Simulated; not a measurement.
## Ti12H13CN16F3: geometry relaxation (part 1 of 5)

Ti12H13CN16F3 (slab, 45 atoms in the cell), computed with DFT PBE+D3(BJ), scalar-relativistic, plane waves, PAW, no spin polarisation.

The structure derives from an entry of the Crystallography Open Database. The input holds or restrains some coordinates. It belongs to a series of runs on one base structure; here: 1 CHF3 a cell, flat, over a bridge H-H site.

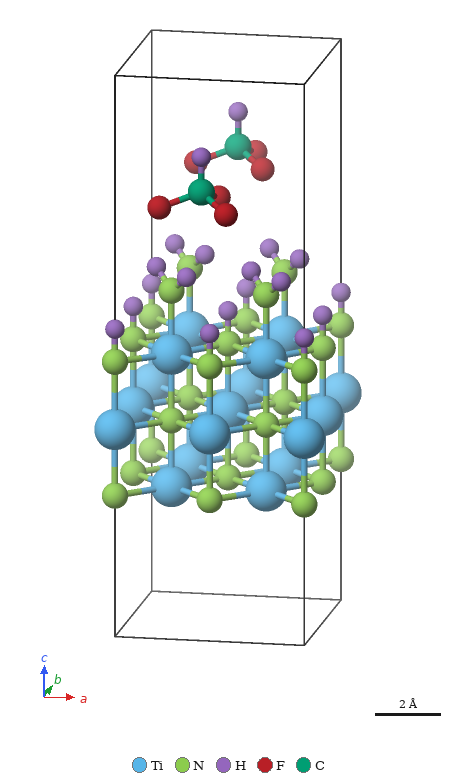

Fig. 1: The input geometry (ball-and-stick view of the cell of the calculation, with the vacuum cut short, seen slightly off an axis). An atom can appear more than once, as a periodic image.

**Results in brief**

| quantity | value |
| --- | --- |
| outcome | converged under the restraints of the input |
| electrons treated | 262 |
| free energy | −39067.2762 eV |
| work function, top face | 1.64 eV |
| work function, bottom face | 2.33 eV |
| Fermi energy | 3.501 eV |
| gap on the k-point mesh | none (metallic) |
| final volume | 941.17 Å³ |
| work function (upper face) | 1.64 eV |
| largest force (length of the vector) at the end, held atoms and coordinates included | 2.169 eV/Å |
| hardware | 8 threads of Intel Xeon @ 2.50GHz (Skylake/Cascade Lake), 32 GiB of memory available, shared host |
| wall time | 3.8 min (CPU time 29 min) |
| peak memory | 3.7 GiB |

**Notes**

Warnings of the run: the exchange-correlation potential is rough where the density is thin.

**The input**
```yaml
crystal:
  lattice:
    - [5.9476498272, 0.0, 0.0]
    - [0.0, 5.9476498272, 0.0]
    - [0.0, 0.0, 26.6059449228]
  atoms:
    - { symbol: Ti, position: [0.25, 0.25, 0.3006846787] }
    - { symbol: Ti, position: [0.25, 0.75, 0.3006846787] }
    - { symbol: Ti, position: [0.75, 0.25, 0.3006846787] }
    - { symbol: Ti, position: [0.75, 0.75, 0.3006846787] }
    - { symbol: "N", position: [0.5, 0.5, 0.3006846787] }
    - { symbol: "N", position: [0.5, 0.0, 0.3006846787] }
    - { symbol: "N", position: [0.0, 0.5, 0.3006846787] }
    - { symbol: "N", position: [0.0, 0.0, 0.3006846787] }
    - { symbol: Ti, position: [0.5, 0.5, 0.3797200886] }
    - { symbol: Ti, position: [0.5, 0.0, 0.3797200886] }
    - { symbol: Ti, position: [0.0, 0.5, 0.3797200886] }
    - { symbol: Ti, position: [0.0, 0.0, 0.3797200886] }
    - { symbol: "N", position: [0.75, 0.75, 0.3797200886] }
    - { symbol: "N", position: [0.75, 0.25, 0.3797200886] }
    - { symbol: "N", position: [0.25, 0.75, 0.3797200886] }
    - { symbol: "N", position: [0.25, 0.25, 0.3797200886] }
    - { symbol: Ti, position: [0.75, 0.75, 0.4587035774] }
    - { symbol: Ti, position: [0.75, 0.25, 0.4587035774] }
    - { symbol: Ti, position: [0.25, 0.75, 0.4587035774] }
    - { symbol: Ti, position: [0.25, 0.25, 0.4587035774] }
    - { symbol: "N", position: [0.0, 0.0, 0.4604762748] }
    - { symbol: "N", position: [0.0, 0.5, 0.4604762748] }
    - { symbol: "N", position: [0.5, 0.0, 0.4604762748] }
    - { symbol: "N", position: [0.5, 0.5, 0.4604762748] }
    - { symbol: "N", position: [0.75, 0.75, 0.5344870921] }
    - { symbol: "N", position: [0.75, 0.25, 0.5344870921] }
    - { symbol: "N", position: [0.25, 0.75, 0.5344870921] }
    - { symbol: "N", position: [0.25, 0.25, 0.5344870921] }
    - { symbol: H, position: [0.6515719236, 0.8483149808, 0.5567896708] }
    - { symbol: H, position: [0.6515719236, 0.3483149808, 0.5567896708] }
    - { symbol: H, position: [0.1515719236, 0.8483149808, 0.5567896708] }
    - { symbol: H, position: [0.1515719236, 0.3483149808, 0.5567896708] }
    - { symbol: H, position: [0.8484280764, 0.6516850192, 0.5567896708] }
    - { symbol: H, position: [0.8484280764, 0.1516850192, 0.5567896708] }
    - { symbol: H, position: [0.3484280764, 0.6516850192, 0.5567896708] }
    - { symbol: H, position: [0.3484280764, 0.1516850192, 0.5567896708] }
    - { symbol: H, position: [0.0, 0.0, 0.4994964265] }
    - { symbol: H, position: [0.0, 0.5, 0.4994964265] }
    - { symbol: H, position: [0.5, 0.0, 0.4994964265] }
    - { symbol: H, position: [0.5, 0.5, 0.4994964265] }
    - { symbol: F, position: [0.2391142774, -0.0253536287, 0.6484984978] }
    - { symbol: C, position: [0.4490485256, 0.0370122836, 0.6658066596] }
    - { symbol: F, position: [0.5, 0.25, 0.6484984978] }
    - { symbol: F, position: [0.6080312994, -0.1136095204, 0.6484984978] }
    - { symbol: H, position: [0.4490485256, 0.0370122836, 0.7075041074] }
basis:
  ecutwfc: 420
kpoints:
  mp_grid: { grid: [3, 3, 1] }
hamiltonian:
  xc: pbe
  dispersion: d3bj
scf:
  occupations: { method: gaussian, width: 0.1 }
output:
  forces: true
  eigenvalues: true
  write_density: true
  write_potential: true
  elf: true
  volumetric_format: npy
relax:
  adjacent_minimum: "off"
  f_tol: 0.04
  max_steps: 100
  constraints: [{ sites: [0, 1, 2, 3, 4, 5, 6, 7, 8, 9, 10, 11, 12, 13, 14, 15] }]
efield:
  axis: 3
  dipole_correction: true
  ramp_width: 0.04
```

Launched with:
```bash
dft run input.yaml --threads 8 --pin off --max-ram 20480MiB --backend cpu --events-out ev --progress --plain --runs-dir out
```

**Output**
```
Engine: dft, x86_64-unknown-linux-gnu
Pseudopotentials: kind: paw
Pseudopotential: Ti, paw, valence charge 12, recommended cutoff 420 eV (normal), Ti.paw
Pseudopotential: N, paw, valence charge 5, recommended cutoff 420 eV (normal), N.paw
Pseudopotential: H, paw, valence charge 1, recommended cutoff 420 eV (normal), H.paw
Pseudopotential: F, paw, valence charge 7, recommended cutoff 420 eV (normal), F.paw
Pseudopotential: C, paw, valence charge 4, recommended cutoff 420 eV (normal), C.paw
Functional definition: PBE
  parameter kappa = 0.804
  parameter beta = 0.06672455060314922
  exchange = pbe_x(kappa = kappa, mu = beta*pi^2/3)
  correlation = pbe_c(beta = beta)
Crystal: 45 atoms, lattice volume = 941.173 Å³
Basis set: ecut = 420 eV, 18329 PW (Γ), exchange–correlation on 80×80×360 points (8 copies of the dense FFT grid, shifted against one another)
Bands: 176, of which v1, the nominal top of the filled ones, is band 131 counted from 1 (130 counted from 0)
Symmetry: 1 space group operations
Space group: P1 (ITA 1), of the structure as read, at distance tolerance 9.8e-5 Å
k-points: 5 of 9 (time reversal used)
Non-local potential: Ti, projectors of the file, l = 0: 3, l = 1: 2, l = 2: 3, l = 3: 1
Non-local potential: N, projectors of the file, l = 0: 2, l = 1: 2, l = 2: 1
Non-local potential: H, projectors of the file, l = 0: 2, l = 1: 1
Non-local potential: F, projectors of the file, l = 0: 2, l = 1: 2, l = 2: 1
Non-local potential: C, projectors of the file, l = 0: 2, l = 1: 2, l = 2: 1
PAW form: soft (Blöchl's): semilocal exchange-correlation on the pseudo side does not see the compensation charge
PAW one-centre angular grid: Ti, 590 points (default); XC on 64 Gauss nodes
PAW one-centre angular grid: N, 110 points (default); XC on 64 Gauss nodes
PAW one-centre angular grid: H, 110 points (default); XC on 64 Gauss nodes
PAW one-centre angular grid: F, 110 points (default); XC on 64 Gauss nodes
PAW one-centre angular grid: C, 110 points (default); XC on 64 Gauss nodes
Initial density: superposition of atomic densities (neutral atoms: chi_scale 0, normalization atom), corrected by the library's trained network
Initial wavefunctions: pseudopotential atomic-orbital guess
Functional: x = pbe(κ = 0.804, μ = 0.2195149727645171), c = pbe(β = 0.06672455060314922)
SCF iter   1: F=—  HF=-39066.968439 eV  |F-HF|=—  |Δ(HF+E_count)|=         —  Δρ=7.01e-3  dr2=1.98e0  ethr=1.77e-3  p=-0.209 e·Å  D=-4.01e-2 V/Å  ΔV_dip=1.07 eV  dr2_dipole=4.20e-1  V_vac-E_F(+/−)=3.77/2.71 eV  ⟨swp⟩=7.6  Hψ=4154  notcnv=0
efield: sawtooth ramp at fractional position 0.9841 (placed from the atoms, in the widest stretch of the axis that holds none; the zero of the levels goes with the place), width 0.0400; the density the first Hamiltonian is built on has a dipole p = -0.209 e·Å; the dipole correction subtracts the counter field D = -4.01e-2 V/Å, which shifts the + side's vacuum level by +1.07 eV against the − side's; the planar-averaged density in the ramp window peaks in size at 2.0e-5 e/Å³
preconditioner: auto → LDOS  [insulator: Δε(μ)=0.113 eV  Ē_g=9.450 eV  σ=0.100 eV  W_gap=0.52  n_scr=158 (ndim 8)  ℏωp=15.3 eV  f_vac=0.585  D(μ)=11.38/eV (n_scr^D=48)  ε∞_Penn≈3.6  β→1.0]
SCF iter   2: F=—  HF=-39066.861775 eV  |F-HF|=—  |Δ(HF+E_count)|=   1.07e-1  Δρ=7.87e-3  dr2=9.44e-1  ethr=7.54e-4  p=0.386 e·Å  D=7.42e-2 V/Å  ΔV_dip=-1.97 eV  dr2_dipole=8.70e-2  V_vac-E_F(+/−)=0.57/2.54 eV  ⟨swp⟩=4.0  Hψ=1469  notcnv=0  defer=155
SCF iter   3: F=—  HF=-39066.693700 eV  |F-HF|=—  |Δ(HF+E_count)|=   1.68e-1  Δρ=1.99e-3  dr2=4.77e-2  ethr=3.60e-4  p=0.122 e·Å  D=2.34e-2 V/Å  ΔV_dip=-0.62 eV  dr2_dipole=1.90e-3  V_vac-E_F(+/−)=1.88/2.50 eV  ⟨swp⟩=2.2  Hψ=1447  notcnv=0  defer=48
SCF iter   4: F=—  HF=-39066.683842 eV  |F-HF|=—  |Δ(HF+E_count)|=   9.86e-3  Δρ=3.96e-4  dr2=5.84e-3  ethr=1.82e-5  p=0.155 e·Å  D=2.97e-2 V/Å  ΔV_dip=-0.79 eV  dr2_dipole=1.06e-3  V_vac-E_F(+/−)=1.66/2.45 eV  ⟨swp⟩=2.0  Hψ=1286  notcnv=0  defer=61
SCF iter   5: F=—  HF=-39066.682983 eV  |F-HF|=—  |Δ(HF+E_count)|=   8.58e-4  Δρ=1.53e-4  dr2=6.53e-4  ethr=2.23e-6  p=0.204 e·Å  D=3.92e-2 V/Å  ΔV_dip=-1.04 eV  dr2_dipole=1.40e-4  V_vac-E_F(+/−)=1.35/2.39 eV  ⟨swp⟩=2.0  Hψ=1088  notcnv=0  defer=61
SCF iter   6: F=—  HF=-39066.683141 eV  |F-HF|=—  |Δ(HF+E_count)|=   1.58e-4  Δρ=6.70e-5  dr2=1.74e-4  ethr=2.49e-7  p=0.206 e·Å  D=3.95e-2 V/Å  ΔV_dip=-1.05 eV  dr2_dipole=2.58e-5  V_vac-E_F(+/−)=1.31/2.36 eV  ⟨swp⟩=2.0  Hψ=1361  notcnv=0  defer=74
SCF iter   7: F=-39066.683097 eV  HF=-39066.683108 eV  |F-HF|=1.10e-5  |Δ(HF+E_count)|=   3.32e-5  Δρ=2.71e-5  dr2=2.13e-5  ethr=1.53e-8  p=0.205 e·Å  D=3.94e-2 V/Å  ΔV_dip=-1.05 eV  dr2_dipole=2.14e-5  V_vac-E_F(+/−)=1.30/2.35 eV  ⟨swp⟩=26.2  Hψ=9418  notcnv=0
SCF 1 converged in 7 iterations: F = -39066.683097 eV  dr2 = 2.13e-5
  greatest PAW one-centre occupation: 0.999 electrons in one spin orbital (limit 2), on the Ti atom at site 18 (counted from 0), in its partial waves of l = 0
relax step   1: F+E_penalty+E_count = -39066.68309729 eV  Δ(F+E_penalty+E_count) = +0.000e0 eV  max|allowed force component| = 1.338e0 eV/Å  Δτ_max = 0.0000 Å  (7 SCF iters, dr2 threshold 4.00e-5 eV, accepted)
Initial density: handed on by an earlier stage of this run
Initial wavefunctions: those handed on with the density
iter 1 solved again at ethr=2.13e-4 eV; its pass at ethr=3.10e-3 eV (dr2=5.58e-1 eV) is discarded
SCF iter   1: F=—  HF=-39066.796866 eV  |F-HF|=—  |Δ(HF+E_count)|=         —  Δρ=1.67e-2  dr2=5.64e-1  ethr=2.13e-4  p=0.205 e·Å  D=3.94e-2 V/Å  ΔV_dip=-1.05 eV  dr2_dipole=8.89e-4  V_vac-E_F(+/−)=1.30/2.35 eV  ⟨swp⟩=1.0  Hψ=3292  notcnv=0  defer=35
efield: sawtooth ramp at fractional position 0.9841 (handed on by an earlier solve), width 0.0400; the density the first Hamiltonian is built on has a dipole p = 0.205 e·Å; the dipole correction subtracts the counter field D = 3.94e-2 V/Å, which shifts the + side's vacuum level by -1.05 eV against the − side's; the planar-averaged density in the ramp window peaks in size at 6.7e-6 e/Å³
preconditioner: auto → LDOS  [metal: Δε(μ)=0.092 eV  Ē_g=9.527 eV  σ=0.100 eV  W_gap=0.45  n_scr=158 (ndim 8)  ℏωp=15.3 eV  f_vac=0.586  D(μ)=11.17/eV (n_scr^D=48)  β→1.0]
SCF iter   2: F=—  HF=-39066.906645 eV  |F-HF|=—  |Δ(HF+E_count)|=   1.10e-1  Δρ=8.34e-3  dr2=4.54e-1  ethr=2.13e-4  p=0.158 e·Å  D=3.04e-2 V/Å  ΔV_dip=-0.81 eV  dr2_dipole=4.43e-5  V_vac-E_F(+/−)=1.54/2.35 eV  ⟨swp⟩=3.0  Hψ=1369  notcnv=0  defer=35
SCF iter   3: F=—  HF=-39066.799197 eV  |F-HF|=—  |Δ(HF+E_count)|=   1.07e-1  Δρ=4.02e-3  dr2=1.10e-1  ethr=1.73e-4  p=0.175 e·Å  D=3.36e-2 V/Å  ΔV_dip=-0.89 eV  dr2_dipole=1.36e-4  V_vac-E_F(+/−)=1.45/2.34 eV  ⟨swp⟩=3.0  Hψ=1418  notcnv=0  defer=46
SCF iter   4: F=—  HF=-39066.767790 eV  |F-HF|=—  |Δ(HF+E_count)|=   3.14e-2  Δρ=7.58e-4  dr2=3.73e-3  ethr=4.20e-5  p=0.195 e·Å  D=3.75e-2 V/Å  ΔV_dip=-1.00 eV  dr2_dipole=2.84e-8  V_vac-E_F(+/−)=1.34/2.34 eV  ⟨swp⟩=3.0  Hψ=945  notcnv=0  defer=46
SCF iter   5: F=—  HF=-39066.766986 eV  |F-HF|=—  |Δ(HF+E_count)|=   8.04e-4  Δρ=1.96e-4  dr2=1.89e-4  ethr=1.42e-6  p=0.196 e·Å  D=3.78e-2 V/Å  ΔV_dip=-1.00 eV  dr2_dipole=4.61e-7  V_vac-E_F(+/−)=1.34/2.34 eV  ⟨swp⟩=3.0  Hψ=1176  notcnv=0  defer=46
SCF iter   6: F=-39066.766940 eV  HF=-39066.766944 eV  |F-HF|=4.71e-6  |Δ(HF+E_count)|=   4.16e-5  Δρ=4.01e-5  dr2=8.09e-6  ethr=3.82e-8  p=0.197 e·Å  D=3.78e-2 V/Å  ΔV_dip=-1.01 eV  dr2_dipole=4.32e-7  V_vac-E_F(+/−)=1.33/2.34 eV  ⟨swp⟩=23.6  Hψ=8900  notcnv=0
SCF 2 converged in 6 iterations: F = -39066.766940 eV  dr2 = 8.09e-6
  greatest PAW one-centre occupation: 0.999 electrons in one spin orbital (limit 2), on the Ti atom at site 16 (counted from 0), in its partial waves of l = 0
relax step   2: F+E_penalty+E_count = -39066.76693964 eV  Δ(F+E_penalty+E_count) = -8.384e-2 eV  max|allowed force component| = 5.700e-1 eV/Å  Δτ_max = 0.1949 Å  (6 SCF iters, dr2 threshold 1.00e-4 eV, accepted)
[... from here on the SCF iterations and repeated set-up lines of each step are left out, up to the last step ...]
SCF 3 converged in 5 iterations: F = -39066.780239 eV  dr2 = 9.79e-6
relax step   3: F+E_penalty+E_count = -39066.78023926 eV  Δ(F+E_penalty+E_count) = -1.330e-2 eV  max|allowed force component| = 9.624e-2 eV/Å  Δτ_max = 0.0449 Å  (5 SCF iters, dr2 threshold 2.03e-5 eV, accepted)
SCF 4 converged in 7 iterations: F = -39066.779754 eV  dr2 = 9.70e-8
relax step   4: F+E_penalty+E_count = -39066.77975418 eV  Δ(F+E_penalty+E_count) = +4.851e-4 eV  max|allowed force component| = 1.054e-1 eV/Å  Δτ_max = 0.0515 Å  (7 SCF iters, rejected (line search))
SCF 5 converged in 7 iterations: F = -39066.782790 eV  dr2 = 3.26e-8
relax step   5: F+E_penalty+E_count = -39066.78279049 eV  Δ(F+E_penalty+E_count) = -2.551e-3 eV  max|allowed force component| = 3.996e-2 eV/Å  Δτ_max = 0.0258 Å  (7 SCF iters, accepted)
SCF 6 converged in 8 iterations: F = -39066.795421 eV  dr2 = 3.52e-8
relax step   6: F+E_penalty+E_count = -39066.79542138 eV  Δ(F+E_penalty+E_count) = -1.263e-2 eV  max|allowed force component| = 2.049e-1 eV/Å  Δτ_max = 0.0981 Å  (8 SCF iters, accepted)
SCF 7 converged in 7 iterations: F = -39066.846098 eV  dr2 = 1.47e-7
relax step   7: F+E_penalty+E_count = -39066.84609817 eV  Δ(F+E_penalty+E_count) = -5.068e-2 eV  max|allowed force component| = 4.439e-1 eV/Å  Δτ_max = 0.1500 Å  (7 SCF iters, dr2 threshold 7.24e-6 eV, accepted)
SCF 8 converged in 6 iterations: F = -39066.984052 eV  dr2 = 7.96e-6
relax step   8: F+E_penalty+E_count = -39066.98405232 eV  Δ(F+E_penalty+E_count) = -1.380e-1 eV  max|allowed force component| = 4.889e-1 eV/Å  Δτ_max = 0.2000 Å  (6 SCF iters, dr2 threshold 1.00e-4 eV, accepted)
SCF 9 converged in 6 iterations: F = -39067.085235 eV  dr2 = 3.76e-6
relax step   9: F+E_penalty+E_count = -39067.08523537 eV  Δ(F+E_penalty+E_count) = -1.012e-1 eV  max|allowed force component| = 7.899e-1 eV/Å  Δτ_max = 0.1924 Å  (6 SCF iters, dr2 threshold 1.00e-4 eV, accepted)
SCF 10 converged in 6 iterations: F = -39067.216278 eV  dr2 = 8.35e-6
relax step  10: F+E_penalty+E_count = -39067.21627760 eV  Δ(F+E_penalty+E_count) = -1.310e-1 eV  max|allowed force component| = 2.454e-1 eV/Å  Δτ_max = 0.2000 Å  (6 SCF iters, dr2 threshold 1.00e-4 eV, accepted)
SCF 11 converged in 9 iterations: F = -39067.264456 eV  dr2 = 1.36e-8
relax step  11: F+E_penalty+E_count = -39067.26445558 eV  Δ(F+E_penalty+E_count) = -4.818e-2 eV  max|allowed force component| = 1.227e-1 eV/Å  Δτ_max = 0.2000 Å  (9 SCF iters, dr2 threshold 5.82e-6 eV, accepted)
SCF 12 converged in 9 iterations: F = -39067.274733 eV  dr2 = 2.54e-9
relax step  12: F+E_penalty+E_count = -39067.27473262 eV  Δ(F+E_penalty+E_count) = -1.028e-2 eV  max|allowed force component| = 1.022e-2 eV/Å  Δτ_max = 0.0826 Å  (9 SCF iters, accepted)
SCF 13 converged in 7 iterations: F = -39067.275590 eV  dr2 = 7.64e-8
relax step  13: F+E_penalty+E_count = -39067.27558970 eV  Δ(F+E_penalty+E_count) = -8.571e-4 eV  max|allowed force component| = 7.100e-2 eV/Å  Δτ_max = 0.0464 Å  (7 SCF iters, accepted)
SCF 14 converged in 7 iterations: F = -39067.275504 eV  dr2 = 3.86e-8
relax step  14: F+E_penalty+E_count = -39067.27550388 eV  Δ(F+E_penalty+E_count) = +8.581e-5 eV  max|allowed force component| = 8.574e-2 eV/Å  Δτ_max = 0.0193 Å  (7 SCF iters, rejected (line search))
SCF iter   1: F=—  HF=-39067.276683 eV  |F-HF|=—  |Δ(HF+E_count)|=         —  Δρ=1.25e-3  dr2=3.97e-3  ethr=2.19e-5  p=0.136 e·Å  D=2.62e-2 V/Å  ΔV_dip=-0.70 eV  dr2_dipole=4.84e-5  V_vac-E_F(+/−)=1.63/2.33 eV  ⟨swp⟩=2.2  Hψ=1467  notcnv=0  defer=36
efield: sawtooth ramp at fractional position 0.9841 (handed on by an earlier solve), width 0.0400; the density the first Hamiltonian is built on has a dipole p = 0.136 e·Å; the dipole correction subtracts the counter field D = 2.62e-2 V/Å, which shifts the + side's vacuum level by -0.70 eV against the − side's; the planar-averaged density in the ramp window peaks in size at 5.4e-6 e/Å³
preconditioner: auto → LDOS  [metal: Δε(μ)=0.089 eV  Ē_g=9.476 eV  σ=0.100 eV  W_gap=0.44  n_scr=158 (ndim 8)  ℏωp=15.3 eV  f_vac=0.586  D(μ)=12.30/eV (n_scr^D=60)  β→1.0]
SCF iter   2: F=—  HF=-39067.276965 eV  |F-HF|=—  |Δ(HF+E_count)|=   2.82e-4  Δρ=5.52e-4  dr2=2.20e-3  ethr=1.51e-6  p=0.133 e·Å  D=2.56e-2 V/Å  ΔV_dip=-0.68 eV  dr2_dipole=1.90e-5  V_vac-E_F(+/−)=1.65/2.33 eV  ⟨swp⟩=3.0  Hψ=1610  notcnv=0  defer=36
SCF iter   3: F=—  HF=-39067.276567 eV  |F-HF|=—  |Δ(HF+E_count)|=   3.98e-4  Δρ=3.37e-4  dr2=7.57e-4  ethr=8.41e-7  p=0.136 e·Å  D=2.61e-2 V/Å  ΔV_dip=-0.70 eV  dr2_dipole=2.20e-6  V_vac-E_F(+/−)=1.63/2.33 eV  ⟨swp⟩=3.0  Hψ=1305  notcnv=0  defer=36
SCF iter   4: F=—  HF=-39067.276364 eV  |F-HF|=—  |Δ(HF+E_count)|=   2.03e-4  Δρ=6.23e-5  dr2=3.64e-5  ethr=2.89e-7  p=0.135 e·Å  D=2.60e-2 V/Å  ΔV_dip=-0.69 eV  dr2_dipole=8.54e-7  V_vac-E_F(+/−)=1.64/2.33 eV  ⟨swp⟩=3.0  Hψ=1172  notcnv=0  defer=36
SCF iter   5: F=—  HF=-39067.276214 eV  |F-HF|=—  |Δ(HF+E_count)|=   1.50e-4  Δρ=2.01e-5  dr2=2.01e-6  ethr=1.39e-8  p=0.135 e·Å  D=2.60e-2 V/Å  ΔV_dip=-0.69 eV  dr2_dipole=9.32e-10  V_vac-E_F(+/−)=1.64/2.33 eV  ⟨swp⟩=2.6  Hψ=1293  notcnv=0  defer=36
SCF iter   6: F=-39067.276213 eV  HF=-39067.276213 eV  |F-HF|=3.07e-8  |Δ(HF+E_count)|=   2.69e-7  Δρ=4.89e-6  dr2=9.10e-8  ethr=3.82e-11  p=0.135 e·Å  D=2.60e-2 V/Å  ΔV_dip=-0.69 eV  dr2_dipole=6.10e-10  V_vac-E_F(+/−)=1.64/2.33 eV  ⟨swp⟩=17.0  Hψ=7548  notcnv=0
SCF 15 converged in 6 iterations: F = -39067.276213 eV  dr2 = 9.10e-8
relax step  15: F+E_penalty+E_count = -39067.27621346 eV  Δ(F+E_penalty+E_count) = -6.238e-4 eV  max|allowed force component| = 1.137e-2 eV/Å  Δτ_max = 0.0094 Å  (6 SCF iters, accepted)
```

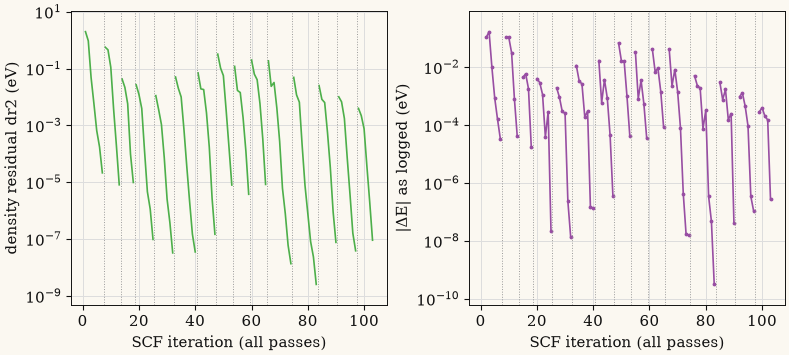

Fig. 2: Convergence of the self-consistent field: density residual dr2 and size of the energy change against the SCF iteration. The dotted lines part the SCF passes of the relaxation: geometry steps, rejected trials and re-solves on a re-selected basis. The 15 passes take 5 to 9 iterations each, 103 in all.
